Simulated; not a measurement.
Mg$_{3}$Sb$_{2}$: several calculations on one system

### Relaxation

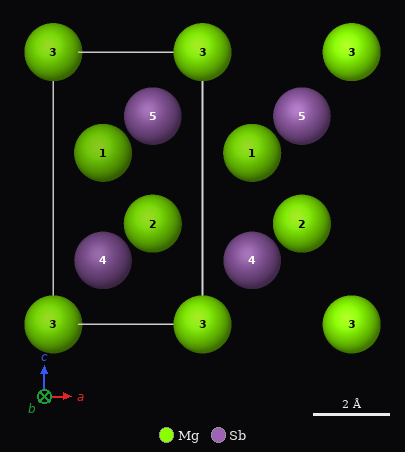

This is the input geometry for a relaxation of a crystal of Mg3Sb2 (set up in P-3m1). Style: spheres-only. Shown: the cell of the calculation, repeated 2 × 1 × 1 with one cell outlined, along the b axis.

Case: the database's cell, atoms relaxed.

The calculation used DFT r2SCAN, scalar-relativistic, plane waves, PAW.

Input
```yaml
crystal:
  lattice:
    - [4.582, 0.0, 0.0]
    - [-2.291, 3.9681284001, 0.0]
    - [0.0, 0.0, 7.244]
  atoms:
    - { symbol: Mg, position: [0.3333333333, 0.6666666667, 0.63] }
    - { symbol: Mg, position: [0.6666666667, 0.3333333333, 0.37] }
    - { symbol: Mg, position: [0.0, 0.0, 0.0] }
    - { symbol: Sb, position: [0.3333333333, 0.6666666667, 0.235] }
    - { symbol: Sb, position: [0.6666666667, 0.3333333333, 0.765] }
basis:
  ecutwfc: 500
kpoints:
  mp_grid: { grid: [6, 6, 4] }
hamiltonian:
  xc: r2scan
scf:
  occupations: { method: gaussian, width: 0.02 }
output:
  forces: true
  stress: true
  eigenvalues: true
relax:
  adjacent_minimum: "off"
  f_tol: 0.01
  max_steps: 40
```

Run as
```bash
dft run input.yaml --threads 2 --pin off --max-ram 5120MiB --backend cpu --events-out ev --progress --plain --runs-dir out
```

Q: Predict the outcome.

A: The largest moves, 0.044 Å, are those of Sb4 and Sb5. Sb5 goes along +c. Largest moves by element: Sb 0.044 Å, Mg 0.028 Å. The cell doesn't change. Some distances before and after: Mg1–Sb4 2.861 → 2.933 Å, Mg3–Sb4 3.146 → 3.122 Å, Mg1–Sb5 2.820 → 2.826 Å. The space group stays P-3m1 (No. 164). The energy falls by 3.9 meV per atom in 3 geometry steps. The largest force component goes from 0.34 to 0.0044 eV/Å. The run took 31 s on 2 threads of Arm Neoverse V1 (shared host), peak memory 0.74 GiB.

Step by step:

| step | E − E(0), meV/atom | largest force component, eV/Å |
| --- | --- | --- |
| 0 | 0.00 | 0.3382 |
| 1 | -0.70 | 0.3168 |
| 2 | -3.85 | 0.0194 |
| 3 | -3.87 | 0.0044 |

### Relaxation

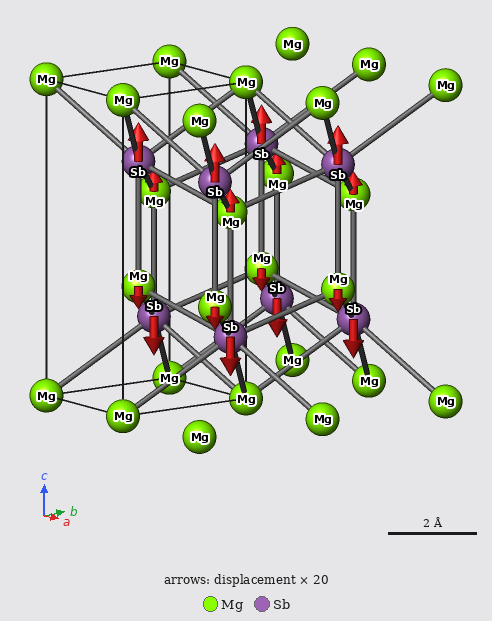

A relaxation of solid Mg₃Sb₂ (set up in P-3m1). The starting structure is drawn; red arrows show the displacements (the part carried along by the change of the cell is left out), 20 times their true length.

The picture is a ball-and-stick view of the cell of the calculation, repeated 2 × 2 × 1 with one cell outlined, seen slightly off an axis.

These are results of an electronic-structure code, DFT r2SCAN, scalar-relativistic, plane waves, PAW, not measurements. Settings: plane-wave cutoff 500 eV; k-point mesh 6 × 6 × 4; occupations gaussian; smearing width 0.02 eV; no spin polarisation; cell and atoms relaxed; force threshold 0.005 eV/Å; at most 80 steps.

> What happened in the run?

The largest moves relative to the cell, 0.045 Å, are those of Sb atoms. Largest moves by element: Sb 0.045 Å, Mg 0.027 Å. The drawn cell changes as follows: a = b 4.582 → 4.569 Å (−0.3 %), c 7.244 → 7.240 Å (0.0 %); the volume changes by −0.6 %. Among the contacts that change: Mg–Sb 2.861 → 2.932 Å, Mg–Sb 3.146 → 3.115 Å. The space group stays P-3m1 (No. 164). After 4 accepted moves (5 points after the start) the energy has fallen by 4.0 meV per atom. Largest force component: 0.34 eV/Å at the start, 0.0014 eV/Å at the end. Pressure: 0.03 GPa at the start and 0.00 GPa at the end. The SCF was repeated once at an unchanged geometry on a basis and grid sized afresh for the cell, which shifted the energy by less than 0.05 meV per atom at most. The run took 45 s on 2 threads of Arm Neoverse V1, with other jobs on the host, peak memory 0.74 GiB.

### A change

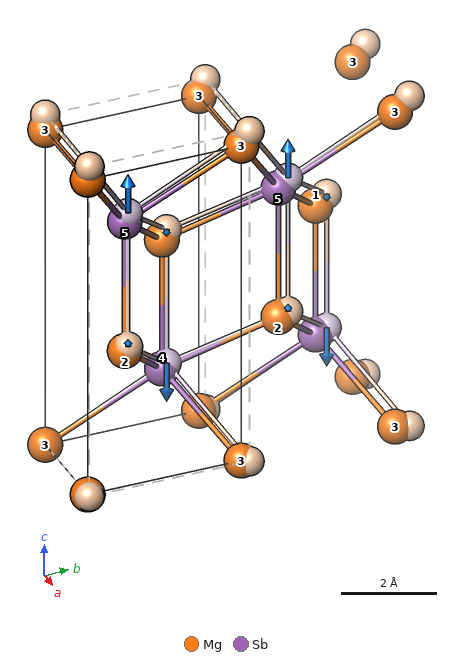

A crystal of Mg₃Sb₂ (set up in P-3m1), drawn pale, and a changed version of it, drawn solid. The blue arrows show how the atoms are displaced (without the part that the change of the cell carries along), magnified 20 times. Style: ball-and-stick. Shown: the cell of the calculation, repeated 1 × 2 × 1 with one cell outlined, slightly off an axis.

All numbers below come from DFT r2SCAN, scalar-relativistic, plane waves, PAW. Set-up: plane-wave cutoff 500 eV; k-point mesh 6 × 6 × 4; occupations gaussian; smearing width 0.02 eV; no spin polarisation.

Q: Describe the change and its computed effect.

A: The volume is changed by −12.0 %. The cell's shape and the atoms are relaxed at that volume. Energy change: +67.3 meV per atom. The pressure goes from 0.0 to 7.7 GPa. The drawn cell changes as follows: a = b 4.569 → 4.388 Å (−4.0 %), c 7.240 → 6.907 Å (−4.6 %); the volume changes by −12.0 %. The largest moves relative to the cell, 0.043 Å, are those of Sb4 and Sb5. Sb4 goes along −c. By element the largest moves are Sb 0.043 Å, Mg 0.009 Å. Near-neighbour distances before and after: Mg–Sb 3.115 → 2.963 Å, Mg–Sb 2.932 → 2.832 Å, Mg–Sb 2.820 → 2.725 Å. The space group stays P-3m1 (No. 164).
